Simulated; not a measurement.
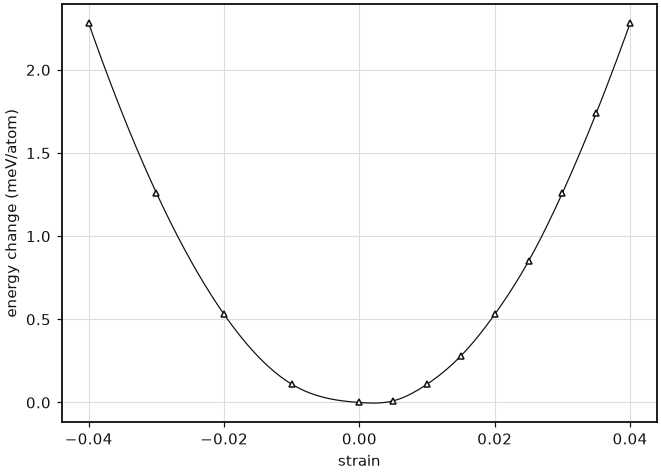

The figure shows the energy change against strain for CaF₂, space group Fm-3m (No. 225).

Cell as given: a = 3.896 Å, b = 3.896 Å, c = 3.896 Å, α = 60.00°, β = 60.00°, γ = 60.00°; 3 atoms.

How it was computed, with an electronic-structure code: homogeneous strain of a crystal along one Voigt pattern with engineering shear, fractional coordinates fixed, by plane-wave density functional theory with PAW datasets, free energies less that of the undisturbed cell; scalar-relativistic. Level: PBE, no spin polarisation.

wave cutoff 420 eV; k mesh 8×8×8; occupations Gaussian; smearing width 0.05 eV; k shift (0, 0, 0) (mesh steps); start relaxed; strain pattern (0, 0, 0, 1, 0, 0) (xx yy zz yz xz xy with engineering shear).

The points at strain −0.03, −0.01, 0.02 and 0.04 follow from computed ones by symmetry.

Give the values behind the plot as a table.

```
strain  energy change (meV/atom)
-0.040                      2.28
-0.030                      1.26
-0.020                      0.53
-0.010                      0.11
 0.000                      0.00
 0.005                      0.01
 0.010                      0.11
 0.015                      0.28
 0.020                      0.53
 0.025                      0.85
 0.030                      1.26
 0.035                      1.74
 0.040                      2.28
```

Run times: 9 of the runs behind this (PBE single point; inputs of 3 atoms) took 1.8 to 4.6 s of wall time each (median 3.2 s), on one thread of AMD EPYC 7R43 (Zen 3). Launch command: `dft run input.yaml --threads 1 --pin off --max-ram 2560MiB --backend cpu --events-out ev --progress --plain --runs-dir out`. The hosts were shared, and the program was a development build.
